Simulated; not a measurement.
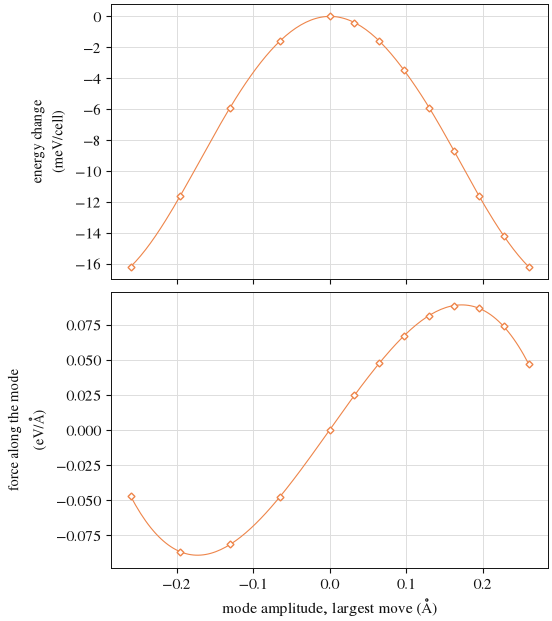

Computed with an electronic-structure code: a normal mode of the cell frozen into a crystal at growing amplitude, by plane-wave density functional theory with PAW datasets, free energies less that of the undisturbed cell; scalar-relativistic. Level: PBEsol, no spin polarisation.

```tsv
setting	value
wave cutoff	420 eV
k mesh	10×10×10
occupations	Gaussian
smearing width	0.05 eV
k shift	(0, 0, 0) (mesh steps)
start	relaxed
```

Structure:
```xyz
8
Lattice="-2.0423 2.0423 4.2530 2.0423 -2.0423 4.2530 2.0423 2.0423 -4.2530" Properties=species:S:1:pos:R:3 pbc="T T T"
Li    0.0000    0.0000    4.2530
Li    2.0423    0.0000    2.1265
Li    0.0000    2.0423    2.1265
Ta    0.0000    0.0000    0.0000
O     2.0423    0.0000    0.0000
O     0.0000    0.0000    6.5858
O     0.0000    2.0423    0.0000
O     0.0000    0.0000    1.9201
```

Displacement pattern for amplitude 1 (x, y, z for each atom, in the order of the cell):
```csv
atom,x,y,z
Li1,0.00,0.00,1.00
Li2,0.00,0.00,0.08
Li3,0.00,0.00,0.08
Ta4,0.00,0.00,-0.02
O5,0.00,0.00,-0.01
O6,0.00,0.00,-0.10
O7,0.00,0.00,-0.01
O8,0.00,0.00,-0.10
```

Caption: Energy change and force along the mode against mode amplitude for Li₃TaO₄, space group I4/mmm (No. 139).

The points at mode amplitude −0.195, −0.065, 0.13 and 0.26 follow from computed ones by symmetry.

The energy falls on both sides, so the starting structure is a maximum along this path and is unstable to this distortion. The energy change is −16.2 meV/cell at mode amplitude −0.2600 Å and −16.2 meV/cell at 0.2600 Å; the lowest computed point is at mode amplitude −0.2600 Å (−16.2 meV/cell), at the edge of the range, so the minimum may lie beyond it; the curve passes over a maximum at 0.0000 Å (0.0 meV/cell). The force along the mode goes from −0.0471 eV/Å at mode amplitude −0.2600 Å to 0.0471 eV/Å at 0.2600 Å, not monotonically, with a low of −0.0867 eV/Å at −0.1950 Å and a high of 0.0886 eV/Å at 0.1625 Å, and changes sign near 0.000 Å. The harmonic force constant k (E = k x²/2 near the start) is −0.768 eV/Å². The phonon wavenumber is −167 cm⁻¹.

Time and hardware: 9 of the runs behind this (PBEsol single point; inputs of 8 atoms) took 3.6 to 8 s of wall time each (median 3.7 s), on 2 threads of AMD EPYC 9R45 (Zen 5) or Arm Neoverse V2. Launch command: `dft run input.yaml --threads 2 --pin off --max-ram 5120MiB --backend cpu --events-out ev --progress --plain --runs-dir out`. The hosts were shared, so the times are rough. The program was a development build.
